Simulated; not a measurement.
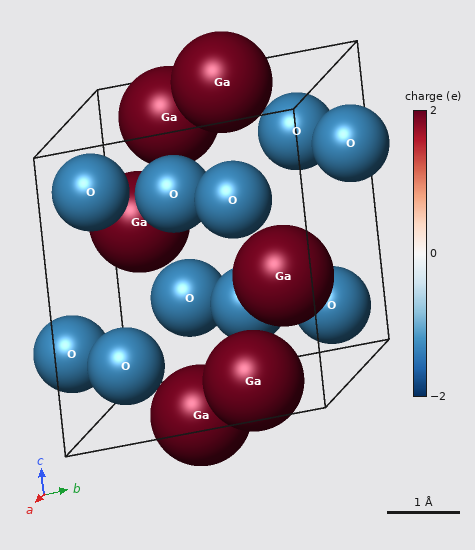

This spheres-only model is shown slightly off an axis. The cell (the run's own, in a reduced setting) is drawn as a box. The atoms of this Ga2O3 cell are coloured by their Bader charge.

Electronic-structure method: DFT PBE, scalar-relativistic, plane waves, PAW. Parameters: a 420 eV plane-wave basis, k-points about 0.25 Å⁻¹ apart, Gaussian smearing of 0.02 eV, no spin polarisation.

**Which element is the most positive, and which the most negative?**

Most positive: Ga; most negative: O. Charges: about Ga +1.9 e; O -1.3 e.

The cell started as a structure as deposited in the Crystallography Open Database. Earlier steps of the study may have refined or changed the cell and positions. It went into a calculation with the program.

Run time: the PBE single point behind this (10 atoms in its input) needed 3.1 min (wall time) on one thread of Intel Xeon Platinum 8259CL (Skylake/Cascade Lake), with a peak memory of 0.69 GiB. The host was shared, so the time is rough. The program was a development build.
